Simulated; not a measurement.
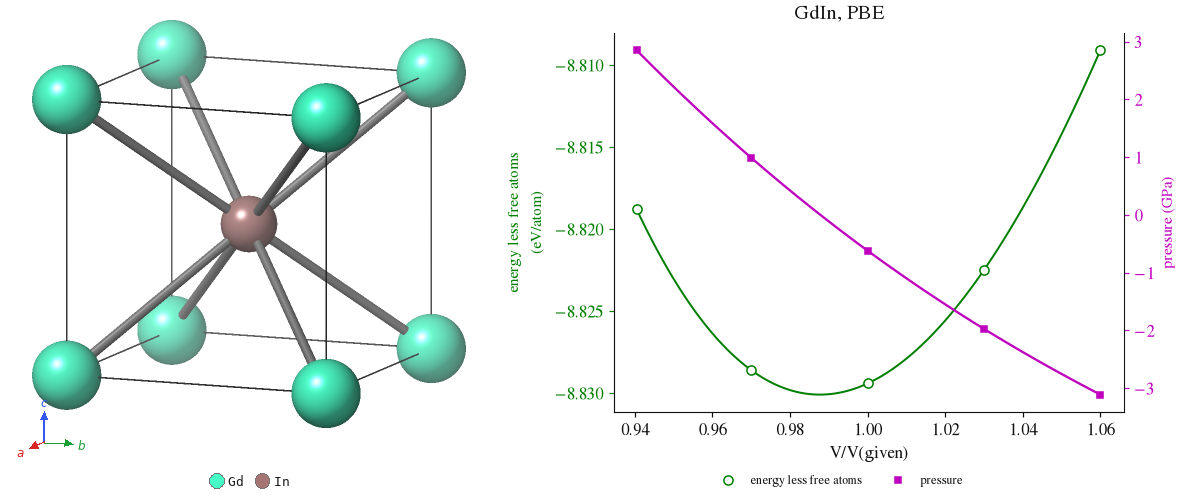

Plotted: energy less free atoms and pressure against V/V(given) for GdIn, space group Pm-3m (No. 221). The conventional cell is drawn beside the plot.

Starting cell:
```
Gd In
1.0
     3.83000    0.00000    0.00000
     0.00000    3.83000    0.00000
     0.00000    0.00000    3.83000
Gd In
1 1
Direct
  0.00000 0.00000 0.00000
  0.50000 0.50000 0.50000
```

How it was computed, with an electronic-structure code: periodic Kohn-Sham DFT of a crystal at fixed atoms, scaled to the stated factor times the given cell; pressure positive in compression, energy less spherical unpolarised free atoms. Level: PBE, collinear spin. The state reached is ferromagnetic.

method all-electron LAPW; relativity scalar; k mesh 9×9×9; occupations Fermi–Dirac; smearing width 0.05 eV; basis error target 0.25 (meV/atom); nucleus Gaussian.

V(given) is 28.09 Å³/atom.

Q: Give the fitted equation-of-state parameters.

A: A third-order Birch–Murnaghan fit gives V0 = 27.75 Å³/atom, B0 = 51.9 GPa and B′ = 4.8.

Q: How does the pressure vary with V/V(given)?

A: It falls from 2.850 GPa at V/V(given) 0.941 to −3.110 GPa at 1.060, and changes sign near 0.988.

Keep in mind: no spin-orbit coupling on heavy atoms; open f shell, the state may not be the lowest.

Cost: 5 timed runs behind this (inputs of 2 atoms) took 80 s to 2.2 min of wall time each (median 80 s), on one thread (processor not recorded). The program was a development build.
